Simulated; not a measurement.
**Run report: C₈O, geometry relaxation (part 2 of 2)**

The same run, continued: C₈O (slab, 9 atoms in the cell); DFT PBE+D3(BJ), scalar-relativistic, plane waves, PAW, no spin polarisation; cutoff 420 eV, 12×12×1 k-mesh, Gaussian smearing of 0.1 eV. The structure derives from a Materials Project entry. The input holds or restrains some coordinates. It belongs to a series of runs on one base structure; here: O put at a top C site.

Geometry of the input (Å; fractional positions):
```
2.4655  0.0000  0.0000
-1.2328  2.1341  0.0000
0.0000  0.0000  29.1985
C  0.0833  0.1666  0.2911
C  0.4167  0.8334  0.2911
C  0.5833  0.1666  0.4075
C  0.9167  0.8334  0.4075
C  0.0833  0.1666  0.5240
C  0.4167  0.8334  0.5240
C  0.5833  0.1666  0.6404
C  0.9167  0.8334  0.6404
O  0.5833  0.1666  0.6890
```

## Output, continued
```
Internal energy: -2571.095265 eV  (E = F + TS)
E sigma→0 (E₀):  -2571.098414 eV
Entropy (-TS):   -0.006296 eV (-0.700 meV/atom)
Fermi energy:    0.690938 eV
Dipole field:    D = -0.110299 V/Å  (p = -0.093650 e·Å, saw-weighted, corrected)
Work function:   Φ+ = 7.4509 eV   Φ− = 4.2304 eV
Levels:          The Fermi level and band energies are counted from a zero that moves with the ramp; work functions are not
--- Per-component energies (eV) ---
  E_band       = -332.245136
  E_kinetic    = 904.025081
  E_local      = -32995.237802  (includes V_loc(G=0)·N_el)
  E_nonlocal   = 267.529133
  E_hartree    = 16074.567862
  E_xc         = -457.840535
  E_vxc        = -569.747861  (∫ρ·V_xc dr)
  E_paw        = -951.811216  (= ΣΔE_a)
  E_vpaw       = -88.950107  (= ΣTr[D̂ρ^β])
  E_aug_tail   = 0.002337  (compensation charges beyond the density's cutoff)
  E_efield     = 0.005165  (sawtooth field / dipole correction)
  E_vefield    = 0.997831  (∫n·V_field dr)
  E_ewald      = 14588.874248
  E_disp       = -1.209537  (pairwise vdW)
  E_smearing   = -0.006296  (= −TS)
  E_closure    = 0.000000  (closes the sum)
  Σ components = -2571.101562   (vs F -2571.101562, Δ=0.00e0)
--- Forces (eV/Å), atoms counted from 1 ---
  atom   1  C      0.00000000     0.02581573     0.00282998
  atom   2  C      0.00000000    -0.02652400     0.00204038
  atom   3  C      0.00000000     0.04380870    -0.00540858
  atom   4  C      0.00000000    -0.04108692    -0.00243269
  atom   5  C      0.00000000     0.00089165     0.00038051
  atom   6  C      0.00000000    -0.00015938     0.00094343
  atom   7  C      0.00000000     0.01585280     0.01756707
  atom   8  C      0.00000000    -0.00017940    -0.02284528
  atom   9  O      0.00000000    -0.01841920     0.00692570
  max |Σ_I F_I| component: 5.39e-7 eV/Å
--- Band table (eV; the first three rows and the last of 43) ---
  k-point 0: bands = ["-22.9018", "-19.4356", "-18.9903", "-18.8345", "-16.7382", "-8.1254", "-7.4798", "-7.0021", "-6.4028", "-3.9021", "-3.3543", "-2.9254", "-2.9146", "-2.4697", "-2.4598", "-2.3861", "-2.3782", "-0.5671", "0.7698", "1.1658", "4.2118", "5.4525", "5.9461", "7.2750", "7.8150", "7.8720", "7.9156", "8.4506"]
  k-point 1: bands = ["-22.7641", "-19.2712", "-18.8257", "-18.6710", "-16.6216", "-7.9453", "-7.3076", "-6.8382", "-6.2164", "-4.1904", "-4.1462", "-3.5672", "-3.2651", "-3.1125", "-3.0299", "-2.8096", "-2.7257", "-0.5319", "0.6372", "1.0616", "4.4328", "5.6616", "6.1562", "7.4354", "7.9281", "8.0546", "8.5111", "8.5452"]
  k-point 2: bands = ["-22.3626", "-18.7797", "-18.3337", "-18.1822", "-16.2829", "-7.4367", "-6.8274", "-6.3721", "-5.8761", "-5.6303", "-5.2082", "-4.8867", "-4.7548", "-4.6683", "-4.0607", "-3.6056", "-3.5210", "-0.9959", "0.5814", "0.8142", "5.0945", "6.2740", "6.7772", "7.6573", "8.2854", "8.4783", "8.6900", "8.8956"]
  k-point 42: bands = ["-19.9558", "-15.1523", "-14.6960", "-14.5685", "-14.4759", "-10.7703", "-10.4241", "-9.9769", "-9.8679", "-9.2705", "-8.8489", "-8.4001", "-8.3031", "-5.0844", "-3.6826", "-2.8301", "-2.3120", "-1.7458", "-1.1155", "1.0862", "2.8380", "3.1967", "3.7146", "9.2517", "10.0133", "10.4190", "11.0089", "11.6408"]
--- Relaxed structure (18 steps of the walk, 17 accepted, 0 SCFs on fresh bases) ---
  F+E_penalty+E_count = -2571.10156175 eV   max|allowed force component| = 2.285e-2 eV/Å
  atoms:
    - { symbol: C, position: [0.08331017935000001, 0.16662035869999997, 0.29111067469999996] }
    - { symbol: C, position: [0.41668982064999993, 0.8333796412999999, 0.29111067469999996] }
    - { symbol: C, position: [0.58331017935, 0.16662035869999997, 0.40753895739999996] }
    - { symbol: C, position: [0.9166898206499999, 0.8333796412999999, 0.40753895739999996] }
    - { symbol: C, position: [-0.06429161058695818, -0.1285832211739164, 0.5228464191260801] }
    - { symbol: C, position: [0.2691061824264033, 0.5382123648528065, 0.5227595623612303] }
    - { symbol: C, position: [0.6703389962652868, 0.34067799253057374, 0.6370419196346533] }
    - { symbol: C, position: [1.0052363739005705, 1.010472747801141, 0.6271351594173901] }
    - { symbol: O, position: [0.605812108862644, 0.21162421772528794, 0.6834794476707864] }
```

## Trajectory as extended XYZ (Å, eV, eV/Å), 18 frames, from step=1 to step=18
```
9
Lattice="2.4655 0.0000 0.0000 -1.2328 2.1341 0.0000 0.0000 0.0000 29.1985" Properties=species:S:1:pos:R:3:forces:R:3 step=1 energy=-2570.52649
C     0.0000    0.3556    8.5000    0.0000   0.0077   0.0022
C     0.0000    1.7786    8.5000    0.0000  -0.0077   0.0022
C     1.2328    0.3556   11.8995    0.0000   0.0560  -0.0019
C     1.2328    1.7786   11.8995    0.0000  -0.0560  -0.0021
C     0.0000    0.3556   15.2990    0.0000   0.0153   0.0242
C     0.0000    1.7786   15.2990    0.0000  -0.0210   0.0182
C     1.2328    0.3556   18.6985    0.0000  -0.0046   0.8633
C     1.2328    1.7786   18.6985    0.0000   0.0030  -3.2272
O     1.2328    0.3556   20.1185    0.0000   0.0073   2.3210
9
Lattice="2.4655 0.0000 0.0000 -1.2328 2.1341 0.0000 0.0000 0.0000 29.1985" Properties=species:S:1:pos:R:3:forces:R:3 step=2 energy=-2570.72936
C     0.0000    0.3556    8.5000    0.0000   0.0373   0.0034
C     0.0000    1.7786    8.5000    0.0000  -0.0373   0.0033
C     1.2328    0.3556   11.8995    0.0000   0.0586   0.0205
C     1.2328    1.7786   11.8995    0.0000  -0.0582   0.0199
C     0.0000    0.3294   15.4922    0.0000  -0.0225  -0.0528
C     0.0000    1.7522   15.4920    0.0000   0.0042  -0.0876
C     1.2328    0.3730   18.5836    0.0000  -0.0009   1.4266
C     1.2328    1.7960   18.5171    0.0000   0.0029  -2.2424
O     1.2328    0.3734   20.0235    0.0000   0.0160   0.9117
9
Lattice="2.4655 0.0000 0.0000 -1.2328 2.1341 0.0000 0.0000 0.0000 29.1985" Properties=species:S:1:pos:R:3:forces:R:3 step=3 energy=-2570.97193
C     0.0000    0.3556    8.5000    0.0000   0.0055   0.0021
C     0.0000    1.7786    8.5000    0.0000  -0.0055   0.0020
C     1.2328    0.3556   11.8995    0.0000   0.0452   0.0029
C     1.2328    1.7786   11.8995    0.0000  -0.0430   0.0030
C     0.0000    0.2252   15.3288    0.0000  -0.0061  -0.0044
C     0.0000    1.6479   15.3264    0.0000  -0.0104  -0.0110
C     1.2328    0.4412   18.6257    0.0000   0.0031   1.4963
C     1.2328    1.8642   18.4068    0.0000   0.0141  -0.7807
O     1.2328    0.4432   20.0920    0.0000  -0.0029  -0.7109
9
Lattice="2.4655 0.0000 0.0000 -1.2328 2.1341 0.0000 0.0000 0.0000 29.1985" Properties=species:S:1:pos:R:3:forces:R:3 step=4 energy=-2571.04469
C     0.0000    0.3556    8.5000    0.0000   0.0160   0.0026
C     0.0000    1.7786    8.5000    0.0000  -0.0161   0.0025
C     1.2328    0.3556   11.8995    0.0000   0.0452   0.0111
C     1.2328    1.7786   11.8995    0.0000  -0.0428   0.0102
C     0.0000    0.1494   15.3918    0.0000  -0.0227  -0.0695
C     0.0000    1.5722   15.3825    0.0000   0.0006  -0.0229
C     1.2328    0.4880   18.5750    0.0000   0.0084   0.5571
C     1.2328    1.9114   18.2503    0.0000   0.0240  -0.0138
O     1.2328    0.4891   19.9876    0.0000  -0.0126  -0.4762
9
Lattice="2.4655 0.0000 0.0000 -1.2328 2.1341 0.0000 0.0000 0.0000 29.1985" Properties=species:S:1:pos:R:3:forces:R:3 step=5 energy=-2571.06207
C     0.0000    0.3556    8.5000    0.0000   0.0005   0.0021
C     0.0000    1.7786    8.5000    0.0000  -0.0006   0.0020
C     1.2328    0.3556   11.8995    0.0000   0.0382  -0.0074
C     1.2328    1.7786   11.8995    0.0000  -0.0341  -0.0045
C     0.0000    0.0643   15.2774    0.0000   0.0165  -0.0770
C     0.0000    1.4874   15.2675    0.0000  -0.0308   0.0702
C     1.2328    0.5387   18.6208    0.0000   0.0485   0.0006
C     1.2328    1.9628   18.2651    0.0000  -0.0224   0.0014
O     1.2328    0.5360   20.0033    0.0000  -0.0156   0.0115
9
Lattice="2.4655 0.0000 0.0000 -1.2328 2.1341 0.0000 0.0000 0.0000 29.1985" Properties=species:S:1:pos:R:3:forces:R:3 step=6 energy=-2571.06341
C     0.0000    0.3556    8.5000    0.0000  -0.0009   0.0024
C     0.0000    1.7786    8.5000    0.0000   0.0007   0.0023
C     1.2328    0.3556   11.8995    0.0000   0.0349  -0.0091
C     1.2328    1.7786   11.8995    0.0000  -0.0303  -0.0040
C     0.0000    0.0067   15.2681    0.0000  -0.0041   0.0207
C     0.0000    1.4294   15.2643    0.0000  -0.0054  -0.0181
C     1.2328    0.5679   18.6442    0.0000   0.0331  -0.0240
C     1.2328    1.9915   18.2851    0.0000  -0.0052   0.0127
O     1.2328    0.5623   20.0255    0.0000  -0.0228   0.0170
9
Lattice="2.4655 0.0000 0.0000 -1.2328 2.1341 0.0000 0.0000 0.0000 29.1985" Properties=species:S:1:pos:R:3:forces:R:3 step=7 energy=-2571.06430
C     0.0000    0.3556    8.5000    0.0000   0.0004   0.0024
C     0.0000    1.7786    8.5000    0.0000  -0.0005   0.0023
C     1.2328    0.3556   11.8995    0.0000   0.0309  -0.0076
C     1.2328    1.7786   11.8995    0.0000  -0.0264  -0.0009
C     0.0000   -0.0672   15.2782    0.0000  -0.0167   0.0298
C     0.0000    1.3553   15.2752    0.0000   0.0116  -0.0265
C     1.2328    0.5992   18.6739    0.0000   0.0273  -0.0211
C     1.2328    2.0224   18.3139    0.0000   0.0123   0.0172
O     1.2328    0.5874   20.0553    0.0000  -0.0388   0.0043
9
Lattice="2.4655 0.0000 0.0000 -1.2328 2.1341 0.0000 0.0000 0.0000 29.1985" Properties=species:S:1:pos:R:3:forces:R:3 step=8 energy=-2571.06570
C     0.0000    0.3556    8.5000    0.0000   0.0044   0.0024
C     0.0000    1.7786    8.5000    0.0000  -0.0044   0.0024
C     1.2328    0.3556   11.8995    0.0000   0.0230  -0.0046
C     1.2328    1.7786   11.8995    0.0000  -0.0197   0.0043
C     0.0000   -0.1925   15.2983    0.0000  -0.0113   0.0139
C     0.0000    1.2301   15.2949    0.0000   0.0103  -0.0109
C     1.2328    0.6448   18.7160    0.0000   0.0632  -0.0103
C     1.2328    2.0683   18.3564    0.0000   0.0193   0.0208
O     1.2328    0.6146   20.0975    0.0000  -0.0849  -0.0179
9
Lattice="2.4655 0.0000 0.0000 -1.2328 2.1341 0.0000 0.0000 0.0000 29.1985" Properties=species:S:1:pos:R:3:forces:R:3 step=9 energy=-2571.07122
C     0.0000    0.3556    8.5000    0.0000   0.0143   0.0023
C     0.0000    1.7786    8.5000    0.0000  -0.0140   0.0027
C     1.2328    0.3556   11.8995    0.0000   0.0100  -0.0002
C     1.2328    1.7786   11.8995    0.0000  -0.0107   0.0102
C     0.0000   -0.3853   15.3283    0.0000  -0.0029  -0.0075
C     0.0000    1.0377   15.3254    0.0000   0.0080   0.0081
C     1.2328    0.7183   18.7643    0.0000   0.1293   0.0076
C     1.2328    2.1427   18.4076    0.0000   0.0282   0.0649
O     1.2328    0.6389   20.1441    0.0000  -0.1621  -0.0880
9
Lattice="2.4655 0.0000 0.0000 -1.2328 2.1341 0.0000 0.0000 0.0000 29.1985" Properties=species:S:1:pos:R:3:forces:R:3 step=10 energy=-2571.07995
C     0.0000    0.3556    8.5000    0.0000   0.0248   0.0019
C     0.0000    1.7786    8.5000    0.0000  -0.0245   0.0023
C     1.2328    0.3556   11.8995    0.0000  -0.0004   0.0045
C     1.2328    1.7786   11.8995    0.0000  -0.0057   0.0138
C     0.0000   -0.5774   15.3597    0.0000   0.0021  -0.0091
C     0.0000    0.8457   15.3595    0.0000   0.0098   0.0039
C     1.2328    0.7988   18.8082    0.0000   0.1100   0.0061
C     1.2328    2.2243   18.4583    0.0000   0.0272   0.1311
O     1.2328    0.6573   20.1822    0.0000  -0.1434  -0.1558
9
Lattice="2.4655 0.0000 0.0000 -1.2328 2.1341 0.0000 0.0000 0.0000 29.1985" Properties=species:S:1:pos:R:3:forces:R:3 step=11 energy=-2571.08938
C     0.0000    0.3556    8.5000    0.0000   0.0316   0.0030
C     0.0000    1.7786    8.5000    0.0000  -0.0316   0.0030
C     1.2328    0.3556   11.8995    0.0000   0.0032   0.0084
C     1.2328    1.7786   11.8995    0.0000  -0.0134   0.0135
C     0.0000   -0.7633   15.4036    0.0000  -0.0015   0.0612
C     0.0000    0.6597   15.4102    0.0000   0.0192  -0.0763
C     1.2328    0.8933   18.8324    0.0000  -0.0247  -0.1288
C     1.2328    2.3206   18.5077    0.0000   0.0228   0.1509
O     1.2328    0.6494   20.1873    0.0000  -0.0054  -0.0334
9
Lattice="2.4655 0.0000 0.0000 -1.2328 2.1341 0.0000 0.0000 0.0000 29.1985" Properties=species:S:1:pos:R:3:forces:R:3 step=12 energy=-2571.09465
C     0.0000    0.3556    8.5000    0.0000   0.0317   0.0031
C     0.0000    1.7786    8.5000    0.0000  -0.0317   0.0029
C     1.2328    0.3556   11.8995    0.0000   0.0052  -0.0035
C     1.2328    1.7786   11.8995    0.0000  -0.0134   0.0046
C     0.0000   -0.6003   15.3041    0.0000   0.0057  -0.0208
C     0.0000    0.8229   15.3030    0.0000   0.0095   0.0420
C     1.2328    0.8524   18.7613    0.0000  -0.0408   0.1735
C     1.2328    2.2814   18.4639    0.0000  -0.0182   0.0784
O     1.2328    0.5826   20.1265    0.0000   0.0521  -0.2799
9
Lattice="2.4655 0.0000 0.0000 -1.2328 2.1341 0.0000 0.0000 0.0000 29.1985" Properties=species:S:1:pos:R:3:forces:R:3 step=13 energy=-2571.08859 accepted=F
C     0.0000    0.3556    8.5000    0.0000   0.0284   0.0029
C     0.0000    1.7786    8.5000    0.0000  -0.0290   0.0022
C     1.2328    0.3556   11.8995    0.0000   0.0326  -0.0010
C     1.2328    1.7786   11.8995    0.0000  -0.0338   0.0026
C     0.0000   -0.4097   15.2975    0.0000   0.0282  -0.0758
C     0.0000    1.0138   15.2917    0.0000  -0.0196   0.0785
C     1.2328    0.7912   18.6525    0.0000   0.1808  -0.3937
C     1.2328    2.2204   18.3782    0.0000   0.0947  -0.3922
O     1.2328    0.5322   19.9921    0.0000  -0.2822   0.7762
9
Lattice="2.4655 0.0000 0.0000 -1.2328 2.1341 0.0000 0.0000 0.0000 29.1985" Properties=species:S:1:pos:R:3:forces:R:3 step=14 energy=-2571.09858
C     0.0000    0.3556    8.5000    0.0000   0.0311   0.0028
C     0.0000    1.7786    8.5000    0.0000  -0.0315   0.0023
C     1.2328    0.3556   11.8995    0.0000   0.0258   0.0040
C     1.2328    1.7786   11.8995    0.0000  -0.0302   0.0081
C     0.0000   -0.5147   15.3368    0.0000   0.0040   0.0036
C     0.0000    0.9084   15.3372    0.0000   0.0089  -0.0167
C     1.2328    0.8282   18.6944    0.0000   0.0340   0.0783
C     1.2328    2.2586   18.4064    0.0000  -0.0530  -0.0047
O     1.2328    0.5496   20.0527    0.0000   0.0109  -0.0777
9
Lattice="2.4655 0.0000 0.0000 -1.2328 2.1341 0.0000 0.0000 0.0000 29.1985" Properties=species:S:1:pos:R:3:forces:R:3 step=15 energy=-2571.10009
C     0.0000    0.3556    8.5000    0.0000   0.0281   0.0028
C     0.0000    1.7786    8.5000    0.0000  -0.0286   0.0022
C     1.2328    0.3556   11.8995    0.0000   0.0289  -0.0019
C     1.2328    1.7786   11.8995    0.0000  -0.0309   0.0030
C     0.0000   -0.4295   15.2933    0.0000  -0.0002   0.0224
C     0.0000    0.9936   15.2936    0.0000   0.0088  -0.0182
C     1.2328    0.7952   18.6645    0.0000  -0.0898  -0.0229
C     1.2328    2.2224   18.3765    0.0000   0.1084  -0.0529
O     1.2328    0.5170   20.0183    0.0000  -0.0248   0.0655
9
Lattice="2.4655 0.0000 0.0000 -1.2328 2.1341 0.0000 0.0000 0.0000 29.1985" Properties=species:S:1:pos:R:3:forces:R:3 step=16 energy=-2571.10133
C     0.0000    0.3556    8.5000    0.0000   0.0276   0.0028
C     0.0000    1.7786    8.5000    0.0000  -0.0284   0.0020
C     1.2328    0.3556   11.8995    0.0000   0.0448  -0.0037
C     1.2328    1.7786   11.8995    0.0000  -0.0424  -0.0014
C     0.0000   -0.2834   15.2749    0.0000   0.0109  -0.0220
C     0.0000    1.1398   15.2711    0.0000  -0.0096   0.0158
C     1.2328    0.7363   18.5928    0.0000   0.0142   0.0683
C     1.2328    2.1657   18.3068    0.0000   0.0067  -0.0400
O     1.2328    0.4618   19.9508    0.0000  -0.0238  -0.0219
9
Lattice="2.4655 0.0000 0.0000 -1.2328 2.1341 0.0000 0.0000 0.0000 29.1985" Properties=species:S:1:pos:R:3:forces:R:3 step=17 energy=-2571.10156
C     0.0000    0.3556    8.5000    0.0000   0.0258   0.0028
C     0.0000    1.7786    8.5000    0.0000  -0.0265   0.0020
C     1.2328    0.3556   11.8995    0.0000   0.0438  -0.0054
C     1.2328    1.7786   11.8995    0.0000  -0.0411  -0.0024
C     0.0000   -0.2744   15.2663    0.0000   0.0009   0.0004
C     0.0000    1.1486   15.2638    0.0000  -0.0002   0.0009
C     1.2328    0.7271   18.6007    0.0000   0.0159   0.0176
C     1.2328    2.1565   18.3114    0.0000  -0.0002  -0.0228
O     1.2328    0.4516   19.9566    0.0000  -0.0184   0.0069
9
Lattice="2.4655 0.0000 0.0000 -1.2328 2.1341 0.0000 0.0000 0.0000 29.1985" Properties=species:S:1:pos:R:3:forces:R:3 step=18 energy=-2571.10156
C     0.0000    0.3556    8.5000    0.0000   0.0258   0.0028
C     0.0000    1.7786    8.5000    0.0000  -0.0265   0.0020
C     1.2328    0.3556   11.8995    0.0000   0.0438  -0.0054
C     1.2328    1.7786   11.8995    0.0000  -0.0411  -0.0024
C     0.0000   -0.2744   15.2663    0.0000   0.0009   0.0004
C     0.0000    1.1486   15.2638    0.0000  -0.0002   0.0009
C     1.2328    0.7271   18.6007    0.0000   0.0159   0.0176
C     1.2328    2.1565   18.3114    0.0000  -0.0002  -0.0228
O     1.2328    0.4516   19.9566    0.0000  -0.0184   0.0069
```

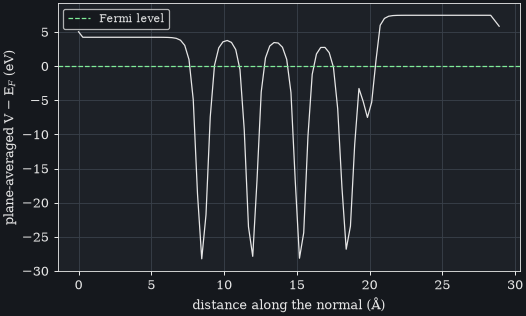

**Figure 1.** Plane average of the electrostatic potential energy of an electron across the cell, from the Fermi level. The vacuum level lies 7.45 eV above the Fermi level on the upper side and 4.23 eV on the lower.

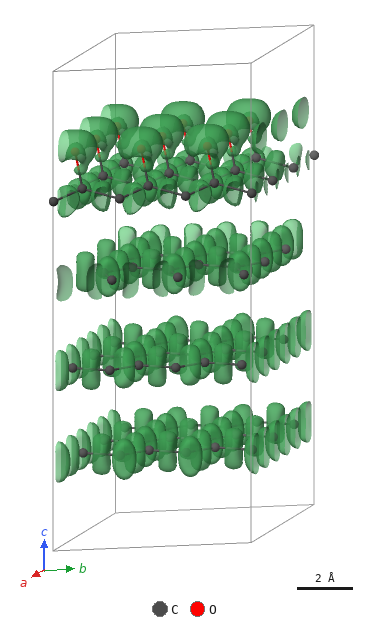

**Figure 2.** Isosurface of the ELF at 0.75 (green), seen slightly off an axis. Core shells and regions of very low density are left out. Sticks mark near contacts. Along the contacts the grid gives the following. The fields are those of the smooth PAW valence density.

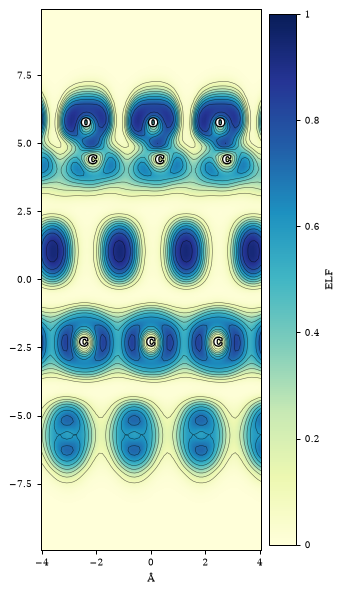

**Figure 3.** Electron localisation function on the (11̄0) plane of the calculation cell, a cut from vacuum to vacuum. Atoms in the plane: C and O.

## Results in brief

| quantity | value |
| --- | --- |
| outcome | converged under the restraints of the input |
| electrons treated | 38 |
| free energy | −2571.1016 eV |
| work function, top face | 7.45 eV |
| work function, bottom face | 4.23 eV |
| Fermi energy | 0.691 eV |
| gap on the k-point mesh | none (metallic) |
| final volume | 153.64 Å³ |
| work function (upper face) | 7.45 eV |
| largest force (length of the vector) at the end, held atoms and coordinates included | 0.044 eV/Å |
| wall time | 3.9 min (CPU time 7.7 min) |
| peak memory | 0.54 GiB |

Warnings of the run: the exchange-correlation potential is rough where the density is thin.

Hardware: 2 threads of Intel Xeon Platinum 8259CL (Skylake/Cascade Lake). The host was shared, and the program was a development build.
